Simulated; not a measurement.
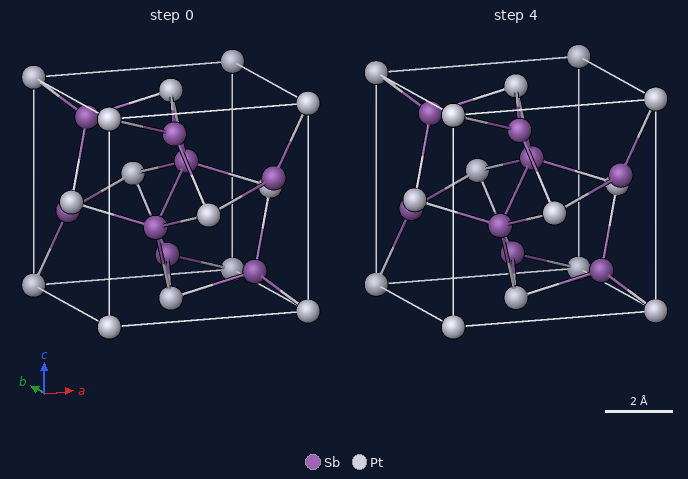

The structure of solid Sb₂Pt (built on the database_205 type) (coarse preliminary run) before (left) and after (right) a relaxation, at one scale.

The picture is a ball-and-stick view of the cell of the calculation, seen slightly off an axis.

Case: structure reported for this formula (Pa-3, No. 205).

Computed with an electronic-structure code, DFT PBE, scalar-relativistic, plane waves, PAW. Settings: plane-wave cutoff 420 eV; k-point mesh 4 × 4 × 4; occupations gaussian; smearing width 0.1 eV; no spin polarisation; cell and atoms relaxed; force threshold 0.04 eV/Å; at most 70 steps.

> What changed between the two?

After 2 accepted moves (4 points after the start) the energy has fallen by 0.281 eV per cell of the calculation. Largest force component: 0.04 eV/Å at the start, 0.0039 eV/Å at the end. The pressure goes from 6.42 to −0.12 GPa. The line search rejected the trial step at point 1 of the run, counted from 0. The SCF was repeated once at an unchanged geometry on a basis and grid sized afresh for the cell, which shifted the energy by 4.9 meV per cell of the calculation at most. The atoms keep their places relative to the cell (all moves are under 0.005 Å). The volume changes by +5.6 %, with a = b = c 6.440 → 6.559 Å (+1.8 %). Some distances before and after: Sb–Sb 2.789 → 2.843 Å, Pt–Sb 2.670 → 2.719 Å. The space group stays Pa-3 (No. 205).

The PBE cell relaxation behind this (12 atoms in its input) took 2.1 min on one thread of Arm Neoverse V1, with a peak memory of 0.67 GiB. Launch command: `dft run input.yaml --threads 1 --pin off --max-ram 2560MiB --backend cpu --events-out ev --progress --plain --runs-dir out`. The host was shared, so the time is rough. The program was a development build.
